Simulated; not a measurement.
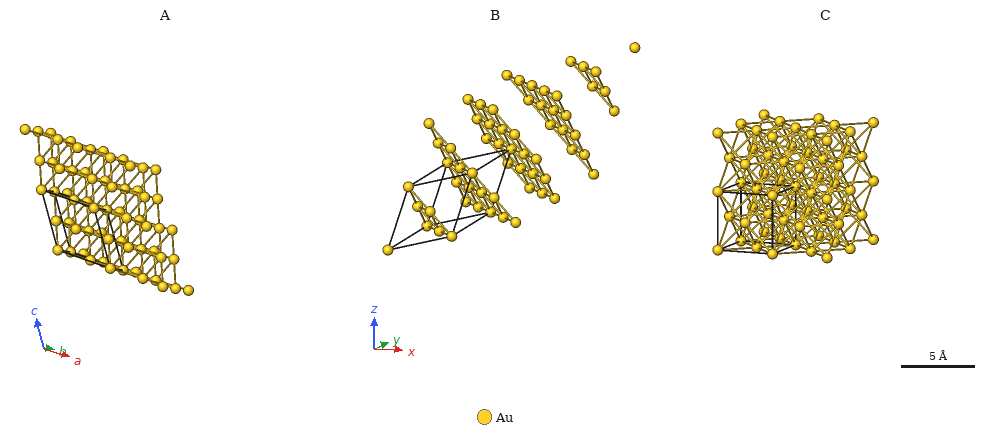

A scan of a crystal of Au (Fm-3m): the ratio of the cell's length along [111] to its lengths across, counted as 1 for the reference, is changed at fixed volume (a trigonal path), with the atoms kept at their fractional coordinates. x, y and z are the Cartesian axes of the input. The picture is a ball-and-stick view of the conventional cell (4 times the calculation's cell), repeated 2 × 2 × 2 with one cell outlined, seen slightly off an axis. Lengths and directions refer to the drawn axes.

Computed with an electronic-structure code, DFT r2SCAN, scalar-relativistic, plane waves, PAW. (plane-wave cutoff 500 eV; k-point mesh 16 × 16 × 16; occupations gaussian; smearing width 0.15 eV; no spin polarisation). Energies (free energies at the smearing named) are counted from the cell as listed in its source, which wasn't relaxed.

**Order these geometries by energy, lowest first.**

Lowest first: C (the relative ratio 1.00, 0 meV/atom), A (the relative ratio 0.50, 420 meV/atom), B (the relative ratio 2.00, 3382 meV/atom). Over the whole scan: the lowest computed point lies at the relative ratio 1.00 (0 meV/atom). The end points stand at 420 meV/atom (0.50) and 3382 meV/atom (2.00). The unrelaxed reference is under a pressure of 4.0 GPa. The distortion takes the space group from Fm-3m to R-3m, except for Pm-3m at 0.50. At the relative ratio 2.00 the cell of the drawing goes a 4.091 → 4.592 Å, b 4.091 → 4.592 Å, c 4.091 → 4.592 Å, α 90.0° → 60.0°, β 90.0° → 60.0°, γ 90.0° → 60.0°.

Cost: 10 of the runs behind this (r2SCAN single point) took 3 to 11 s of wall time each (median 7.2 s), on one thread of Intel Xeon 6975P-C (Granite Rapids). Launch command: `dft run input.yaml --threads 1 --pin off --max-ram 2560MiB --backend cpu --events-out ev --progress --plain --runs-dir out`. The hosts were shared, and the program was a development build.
